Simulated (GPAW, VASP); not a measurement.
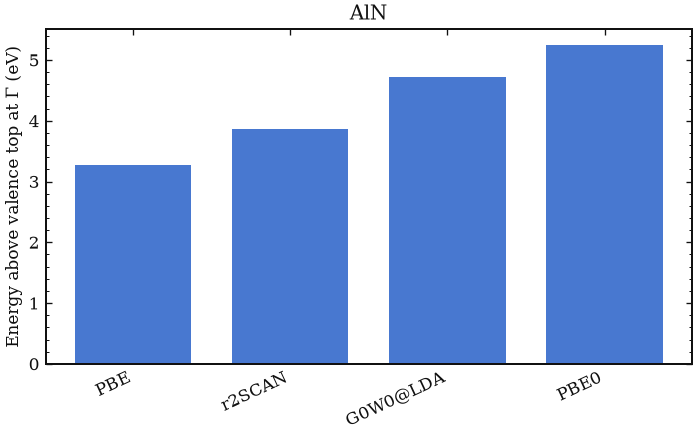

Lowest conduction level at Γ, counted from the valence-band top at Γ, by several methods on one cell of AlN, space group P6_3/mmc, 4 atoms in the cell; a = 3.312 Å, c = 4.188 Å (hexagonal axes). All runs are without spin-orbit coupling and carry no moments.

### How do the methods rank at Γ?

From low to high: PBE 3.27, r2SCAN 3.87, G0W0@LDA 4.72, PBE0 5.24 eV.

```
  method  program  Γ (eV)
     PBE     VASP    3.27
  r2SCAN     GPAW    3.87
G0W0@LDA     VASP    4.72
    PBE0     VASP    5.24
```

Settings. PBE: VASP PAW PBE potentials, release 64 (Al_GW, N_GW), 9×9×7 k mesh, 550 eV cutoff, Gaussian smearing of 0.02 eV (VASP 6.6.1). r2SCAN: GPAW PAW data sets (gpaw-data 1.2.1), 8×8×5 k mesh, 800 eV cutoff, Fermi-Dirac smearing of 0.05 eV (GPAW 26.7.0). G0W0@LDA: LDA, VASP PAW LDA potentials, release 64 (Al_GW, N_GW), 5×5×4 k mesh, 500 eV cutoff, Gaussian smearing of 0.01 eV (VASP 6.6.1), G0W0 with cutoff of the response function 150 eV, frequency points 64, empty bands 245 and GW iterations 1. PBE0: VASP PAW PBE potentials, release 54 (Al, N), 5×5×4 k mesh in the self-consistent step, 500 eV cutoff, tetrahedron occupations (VASP).

These are four of the 7 methods that were run on this cell. The runs come from different programs and meshes, which adds differences of its own. The usual form of AlN is wurtzite. LDA, GGA and most meta-GGA functionals understate gaps. r2SCAN and PBE0: the PAW data sets were made with another functional. G0W0@LDA: the k mesh is coarse, so the values aren't converged. G0W0@LDA: bands, screening cutoff and mesh are small and nothing is extrapolated, so the quasiparticle values aren't converged. PBE0: the k mesh is coarse, so the values aren't converged, least of all with exact exchange. The GW values are at finite bands, cutoffs and mesh, short of the basis limit.

Wall times: r2SCAN band structure in GPAW, 2.8 min on one thread. Between them, the runs used one thread of various Arm Neoverse and Intel Xeon processors. The hosts were shared, so the times are rough.
